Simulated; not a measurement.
**What a change does: single-point calculation on Fe$_{2}$O$_{3}$**

System: Fe$_{2}$O$_{3}$ (R-3c, 10 atoms in the cell).
Method of run A: DFT PBE+U, scalar-relativistic, plane waves, PAW, Ueff = 4 eV on Fe d, spin-polarised.

The structure derives from an entry of the Crystallography Open Database. Text and figures count atoms from 1; the logs count them from 0 in places.

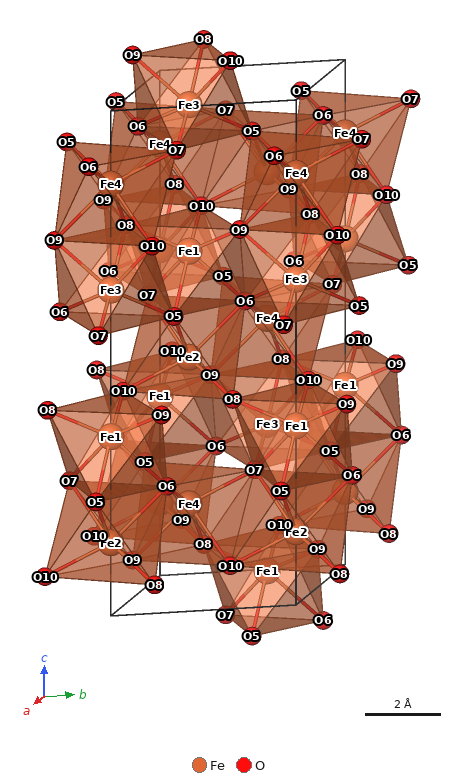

Figure 1. The input geometry (polyhedral view of the cell 3 times as large as that of the calculation, set on its symmetry axes, seen slightly off an axis; polyhedra are completed across the faces of the cell; atoms are numbered from 1 in the order of the input).

The input, run A:
```yaml
crystal:
  lattice:
    - [2.5847951765, 1.492332191, 4.6467741358]
    - [-2.5847951765, 1.492332191, 4.6467741358]
    - [0.0, -2.9846643819, 4.6467741358]
  atoms:
    - { symbol: Fe, position: [0.3549336527, 0.3549336527, 0.3549336527], spin: 5.0 }
    - { symbol: Fe, position: [0.1450663473, 0.1450663473, 0.1450663473], spin: 5.0 }
    - { symbol: Fe, position: [0.6450663473, 0.6450663473, 0.6450663473], spin: -5.0 }
    - { symbol: Fe, position: [0.8549336527, 0.8549336527, 0.8549336527], spin: -5.0 }
    - { symbol: O, position: [0.5536335342, 0.9463664658, 0.25] }
    - { symbol: O, position: [0.25, 0.5536335342, 0.9463664658] }
    - { symbol: O, position: [0.9463664658, 0.25, 0.5536335342] }
    - { symbol: O, position: [0.4463664658, 0.0536335342, 0.75] }
    - { symbol: O, position: [0.75, 0.4463664658, 0.0536335342] }
    - { symbol: O, position: [0.0536335342, 0.75, 0.4463664658] }
basis:
  ecutwfc: 420
  ecutrho_ratio: 4
kpoints:
  mp_grid: { grid: [4, 4, 4] }
hamiltonian:
  xc: pbe
  hubbard: { sites: [{ species: Fe, l: d, u_eff: 4.0 }] }
scf:
  occupations: { method: gaussian, width: 0.05 }
  lower_state_search: "off"
output:
  forces: true
  stress: true
  eigenvalues: true
  populations: true
  hubbard: { sites: [{ species: Fe, l: d }] }
magnetization:
  spin_polarized: true
checkpoint:
  read: start.run
  write: ck
  compress: false
  write_wavefunctions: false
  write_every: 100000
```

Command:
```bash
dft run input.yaml --threads 8 --pin off --max-ram 22528MiB --backend cpu --events-out ev --progress --plain --runs-dir out
```

Hardware: 8 threads of INTEL XEON PLATINUM @ 2.30GHz (Emerald Rapids), 24 GiB of memory available, shared host.

Output, shortened to warnings, some set-up lines, iterations and results (run A):
```
Basis set: ecut = 420 eV, 2115 PW (Γ), exchange–correlation on 80×80×80 points (8 copies of the dense FFT grid, shifted against one another)
Symmetry: 6 space group operations
k-points: 13 of 64 (time reversal used)
Initial density: read from a saved state, or passed on in memory by an earlier SCF of this step, an earlier step, the calling program or the single point that the run made first
[...]
SCF iter   1: F=—  HF=-21317.170671 eV  |F-HF|=—  |Δ(HF+E_count)|=         —  Δρ=7.36e-5 (↑7.36e-5 ↓7.36e-5)  dr2=1.42e-5  dr2_m=2.05e-6  M=0.000 μB ∫|m|=17.505 μB  β_m=0.30  …
SCF iter   2: F=—  HF=-21317.170669 eV  |F-HF|=—  |Δ(HF+E_count)|=   1.65e-6  Δρ=2.90e-5 (↑2.90e-5 ↓2.90e-5)  dr2=6.54e-7  dr2_m=4.87e-7  M=0.000 μB ∫|m|=17.506 μB  β_m=0.34  …
SCF iter   3: F=—  HF=-21317.170670 eV  |F-HF|=—  |Δ(HF+E_count)|=   3.12e-7  Δρ=1.89e-5 (↑1.89e-5 ↓1.89e-5)  dr2=2.48e-7  dr2_m=2.08e-7  M=0.000 μB ∫|m|=17.506 μB  β_m=0.54  …
SCF iter   4: F=-21317.170670 eV  HF=-21317.170670 eV  |F-HF|=6.93e-9  |Δ(HF+E_count)|=   3.90e-7  Δρ=6.45e-6 (↑6.45e-6 ↓6.38e-6)  dr2=4.57e-8  dr2_m=2.06e-8  M=0.000 μB …
SCF 1 converged in 4 iterations: F = -21317.170670 eV  dr2 = 4.57e-8
WARN: this result may not be the lowest state: it starts from a saved state, and a run that led to that state saw a lower one. See that run's warnings
SCF converged after 4 iterations
Magnetization: 0.0000 μB (50.0000 up, 50.0000 down)
Absolute magnetization: 17.5188 μB (∫|ρ↑−ρ↓|, with the PAW one-centre terms)
Spin contamination: 9.5195 ħ² per cell (⟨S²⟩ above its minimum at these occupations)
Per-site moments (μB) at R_I (Å): [(3.871302882087339, 0.824808937088902), (3.8713028820873387, 0.824808937088902), (-3.871303298390027, 0.8248089370889021), (-3.871303298390028, 0.8248089370889019), (-0.06273099579730075, 0.8248089370889019), (-0.06273099579730035, 0.824808937088902), …
Free energy (F): -21317.170670 eV
Harris-Foulkes:  -21317.170670 eV  (|F-HF|=6.93e-9)
Internal energy: -21317.170670 eV  (E = F + TS)
E sigma→0 (E₀):  -21317.170670 eV
Fermi energy:    10.761257 eV
--- Per-component energies (eV) ---
  E_band       = -1469.742769
  E_kinetic    = 2377.842842
  E_local      = -12429.732443  (includes V_loc(G=0)·N_el)
  E_nonlocal   = 1188.412393
  E_hartree    = 4988.680791
  E_xc         = -897.515236
  E_vxc        = -1149.567479  (∫ρ·V_xc dr)
  E_hubbard    = 5.511549  (on-site DFT+U / exact-exchange correction)
  E_vhub       = -35.515795  (the Hubbard potential's part of the band-sum identity)
  E_paw        = -6411.783466  (= ΣΔE_a)
  E_vpaw       = -1398.579340  (= ΣTr[D̂ρ^β])
  E_aug_tail   = 0.017437  (compensation charges beyond the density's cutoff)
  E_ewald      = -10138.604537
  E_smearing   = -0.000000  (= −TS)
  E_closure    = -0.000000  (closes the sum)
  Σ components = -21317.170670   (vs F -21317.170670, Δ=0.00e0)
--- Forces (eV/Å), atoms counted from 1 ---
  atom   1  Fe    -0.00000000    -0.00000000    -0.15608454
  atom   2  Fe    -0.00000000     0.00000000     0.15608454
  atom   3  Fe     0.00000000     0.00000000     0.15608355
  atom   4  Fe     0.00000000    -0.00000000    -0.15608355
  atom   5  O     -0.11137882     0.00000000     0.00000000
  atom   6  O      0.05568941    -0.09645689     0.00000000
  atom   7  O      0.05568941     0.09645689    -0.00000000
  atom   8  O      0.11137873     0.00000000     0.00000000
  atom   9  O     -0.05568937     0.09645681    -0.00000000
  atom  10  O     -0.05568937    -0.09645681     0.00000000
  max |Σ_I F_I| component: 4.16e-17 eV/Å
--- Stress (GPa, compression-positive) ---
       -2.913719       0.000000       0.000000
        0.000000      -2.913719      -0.000000
       -0.000000      -0.000000      -3.554285
  P = ⅓ Tr σ = -3.1272 GPa (-31.272 kbar)
[...]
```

For run B the input was changed thus:
```diff
-    - { symbol: Fe, position: [0.1450663473, 0.1450663473, 0.1450663473], spin: 5.0 }
+    - { symbol: Fe, position: [0.1450663473, 0.1450663473, 0.1450663473], spin: -5.0 }
-    - { symbol: Fe, position: [0.8549336527, 0.8549336527, 0.8549336527], spin: -5.0 }
+    - { symbol: Fe, position: [0.8549336527, 0.8549336527, 0.8549336527], spin: 5.0 }
```

Predict how the results change.

With the same functional and potentials, run B lies 20.3 meV per atom higher. The pressure goes from −3.13 to −2.83 GPa. The largest force goes from 0.156 to 0.340 eV/Å.

Output, shortened to warnings, some set-up lines, iterations and results (run B):
```
Basis set: ecut = 420 eV, 2115 PW (Γ), exchange–correlation on 80×80×80 points (8 copies of the dense FFT grid, shifted against one another)
Symmetry: 6 space group operations
k-points: 13 of 64 (time reversal used)
Initial density: read from a saved state, or passed on in memory by an earlier SCF of this step, an earlier step, the calling program or the single point that the run made first
[...]
SCF iter   1: F=—  HF=-21316.967304 eV  |F-HF|=—  |Δ(HF+E_count)|=         —  Δρ=6.42e-5 (↑6.42e-5 ↓6.42e-5)  dr2=6.77e-6  dr2_m=2.23e-6  M=0.000 μB ∫|m|=17.504 μB  β_m=0.30  …
SCF iter   2: F=—  HF=-21316.967304 eV  |F-HF|=—  |Δ(HF+E_count)|=   1.25e-7  Δρ=3.48e-5 (↑3.48e-5 ↓3.48e-5)  dr2=6.41e-7  dr2_m=7.92e-7  M=0.000 μB ∫|m|=17.505 μB  β_m=0.40  …
SCF iter   3: F=—  HF=-21316.967305 eV  |F-HF|=—  |Δ(HF+E_count)|=   9.73e-7  Δρ=2.09e-5 (↑2.09e-5 ↓2.09e-5)  dr2=3.61e-7  dr2_m=2.78e-7  M=0.000 μB ∫|m|=17.504 μB  β_m=0.52  …
SCF iter   4: F=-21316.967306 eV  HF=-21316.967306 eV  |F-HF|=1.99e-8  |Δ(HF+E_count)|=   5.88e-7  Δρ=5.77e-6 (↑5.77e-6 ↓5.75e-6)  dr2=3.82e-8  dr2_m=1.49e-8  M=0.000 μB …
SCF 1 converged in 4 iterations: F = -21316.967306 eV  dr2 = 3.82e-8
WARN: this result may not be the lowest state: it starts from a saved state, and a run that led to that state saw a lower one. See that run's warnings
SCF converged after 4 iterations
Magnetization: 0.0000 μB (50.0000 up, 50.0000 down)
Absolute magnetization: 17.5305 μB (∫|ρ↑−ρ↓|, with the PAW one-centre terms)
Spin contamination: 9.5875 ħ² per cell (⟨S²⟩ above its minimum at these occupations)
Per-site moments (μB) at R_I (Å): [(3.8871863719312176, 0.824808937088902), (-3.8871864446946467, 0.824808937088902), (-3.8871864446946502, 0.8248089370889021), (3.8871863719312154, 0.8248089370889019), (2.336145083428911e-8, 0.8248089370889019), (2.3361451146770866e-8, 0.824808937088902), …
Free energy (F): -21316.967306 eV
Harris-Foulkes:  -21316.967306 eV  (|F-HF|=1.99e-8)
Internal energy: -21316.967306 eV  (E = F + TS)
E sigma→0 (E₀):  -21316.967306 eV
Fermi energy:    10.757544 eV
--- Per-component energies (eV) ---
  E_band       = -1471.176979
  E_kinetic    = 2377.337576
  E_local      = -12427.511145  (includes V_loc(G=0)·N_el)
  E_nonlocal   = 1188.631426
  E_hartree    = 4986.819962
  E_xc         = -897.408818
  E_vxc        = -1149.434626  (∫ρ·V_xc dr)
  E_hubbard    = 5.486253  (on-site DFT+U / exact-exchange correction)
  E_vhub       = -35.497689  (the Hubbard potential's part of the band-sum identity)
  E_paw        = -6411.735474  (= ΣΔE_a)
  E_vpaw       = -1398.371461  (= ΣTr[D̂ρ^β])
  E_aug_tail   = 0.017449  (compensation charges beyond the density's cutoff)
  E_ewald      = -10138.604537
  E_smearing   = -0.000000  (= −TS)
  E_closure    = -0.000000  (closes the sum)
  Σ components = -21316.967306   (vs F -21316.967306, Δ=0.00e0)
--- Forces (eV/Å), atoms counted from 1 ---
  atom   1  Fe    -0.00000000     0.00000000     0.34040321
  atom   2  Fe    -0.00000000    -0.00000000    -0.34040295
  atom   3  Fe     0.00000000    -0.00000000    -0.34040295
  atom   4  Fe     0.00000000     0.00000000     0.34040321
  atom   5  O      0.22030673     0.00000006    -0.00000004
  atom   6  O     -0.11015342     0.19079120    -0.00000004
  atom   7  O     -0.11015331    -0.19079126    -0.00000004
  atom   8  O     -0.22030673     0.00000006    -0.00000004
  atom   9  O      0.11015331    -0.19079126    -0.00000004
  atom  10  O      0.11015342     0.19079120    -0.00000004
  max |Σ_I F_I| component: 3.16e-7 eV/Å
--- Stress (GPa, compression-positive) ---
       -3.514179       0.000000       0.000000
       -0.000000      -3.514179       0.000000
        0.000000       0.000000      -1.460983
[...]
```

The two runs side by side:

```csv
quantity,run A,run B
outcome,converged,converged
free energy per atom (eV),−2131.7171,−2131.6967
gap on the mesh (eV),1.66,1.66
net moment of the cell (μB),0.00,0.00
absolute moment of the cell (μB),17.52,17.53
pressure (GPa),−3.13,−2.83
largest force (eV/Å),0.156,0.340
irreducible k-points,13,13
plane waves at Γ,2115,2115
wall time (shared host),1.9 s,1.8 s
```

For both runs: Warnings: no lower state was ruled out.
